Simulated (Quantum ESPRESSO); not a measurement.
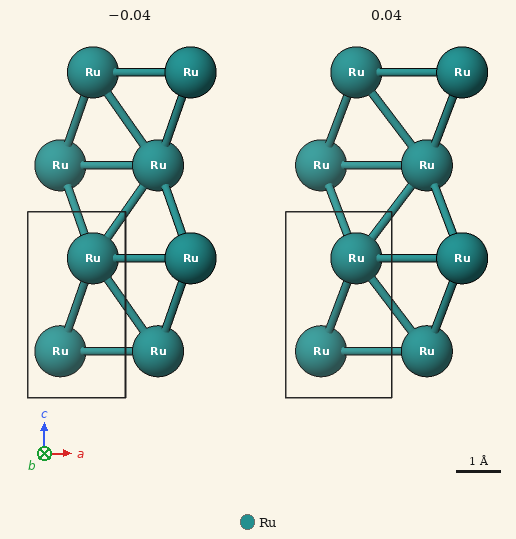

Crystalline Ru (set up in P6_3/mmc), held at several strains, with the atoms relaxed (per unit of the tabulated number the cell is strained by 1.0 along a, 1.0 along [−1 −2 0]). The picture shows the first and the last member. A ball-and-stick model of the cell of the calculation, repeated 2 × 1 × 2 with one cell outlined, seen along the b axis.

Computed with Quantum ESPRESSO 7.5: PBEsol, GBRV 1.5 PBEsol. Settings: plane-wave cutoff 612.3 eV; k-point mesh 11 × 11 × 6; occupations fermi-dirac; smearing width 0.05 eV; no spin polarisation.

| strain | energy (meV/atom) |
| --- | --- |
| −0.04 | 75.44 |
| −0.02 | ? |
| −0.01 | −4.26 |
| 0 | 0.00 |
| 0.01 | 17.07 |
| 0.02 | 45.73 |
| 0.04 | 133.22 |

Question: Fill in the missing row.

Answer: A parabola through three neighbouring rows (−0.04, −0.01, 0) gives, with Lagrange weights, (0.1667)(75.44) + (1.3333)(−4.26) + (−0.5000)(0.00) = 6.90 meV/atom. The calculation gives 5.73 meV/atom. The estimate is 1.17 meV/atom too high. The lowest tabulated energy lies at −0.01, so the unstrained cell isn't a minimum along this strain at this level. From the first member to the last: Ru–Ru 2.598 → 2.814 Å, Ru–Ru 2.614 → 2.688 Å.

The whole series:

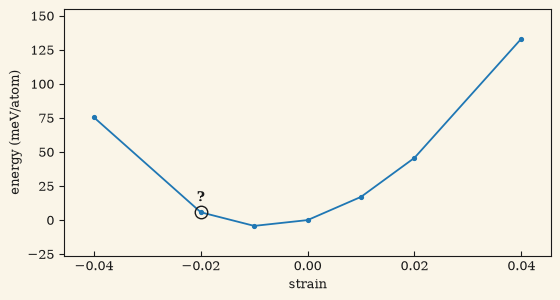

Whether another phase lies lower wasn't checked.

Time and hardware: 7 timed runs behind this (PBEsol relaxation; inputs of 2 atoms) took 12 to 13 s of wall time each (median 12 s), on 2 MPI ranks of Arm Neoverse V1. Launch command: `OMP_NUM_THREADS=1 mpirun -n 2 pw.x -nk 2 -in pw.in > pw.out`. The hosts were shared with other jobs.
